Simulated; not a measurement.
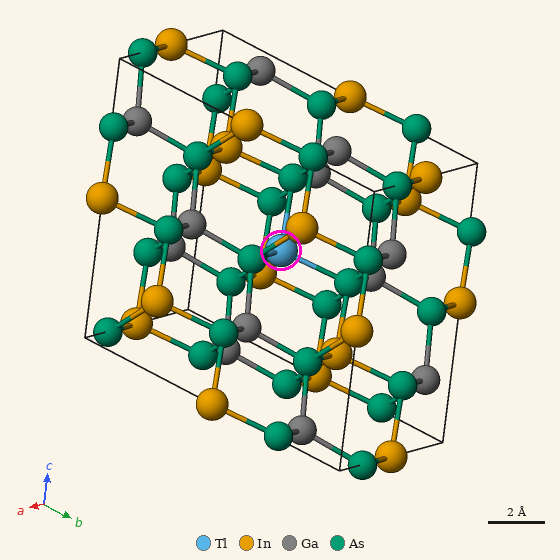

Ball-and-stick drawing of the structure, looking slightly off an axis. The frame is the supercell; atoms at its boundary are shown with their periodic copies. The host is InGaAs2, in a cell of 32 sites, and the cell is neutral. A ring marks the defect's site.

### What imperfection does the supercell contain?

Thallium on an indium site (a substitutional impurity). It is bonded to four As in a tetrahedral arrangement at about 2.7 Å.

The atoms were relaxed in the host's cell with the program, DFT PBE, scalar-relativistic, plane waves, PAW.

Run time: the PBE relaxation behind this took 2 min (wall time) on 4 threads of Intel Xeon 6975P-C (Granite Rapids). Shared machine; development build.
